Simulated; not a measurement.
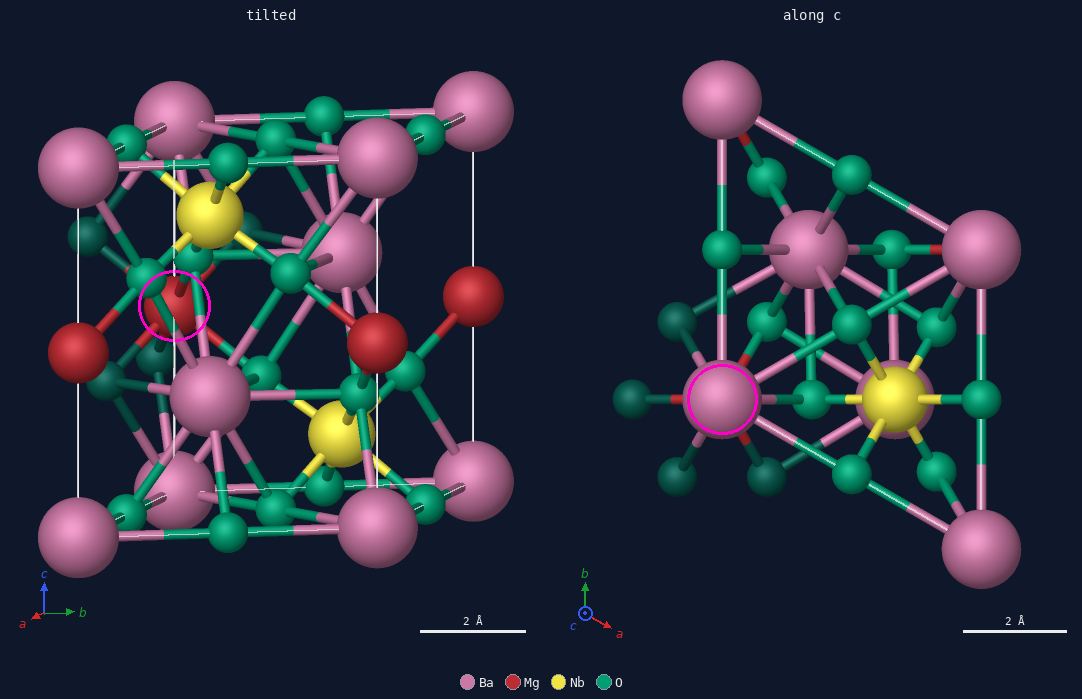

The figure gives a ball-and-stick picture of the atoms, viewed slightly off an axis and along the c axis. The wireframe shows the conventional unit cell. The neighbours of the ringed atom that lie outside the box are added in fainter colours.

Edges and angles: a = 5.86 Å, b = 5.86 Å, c = 7.19 Å, α = 90.00°, β = 90.00°, γ = 120.00°.

### Determine the stoichiometry.

Ba₃MgNb₂O₉. The cell holds 3 Ba, 1 Mg, 2 Nb, 9 O, counting shared atoms by their share.

### State the space group and its number.

P-3m1 (No. 164).

### How do the bonded atoms link up through the crystal?

The bonds build a three-dimensional framework.

The model was built from a structure listed in the Materials Project. The atoms were relaxed in a fixed cell with DFT, PBE, plane-wave PAW, scalar-relativistic.

Timing: the run behind this (15 atoms in its input) needed 86 s on one thread of Arm Neoverse V2. The host was shared with other jobs. The program was a development build.
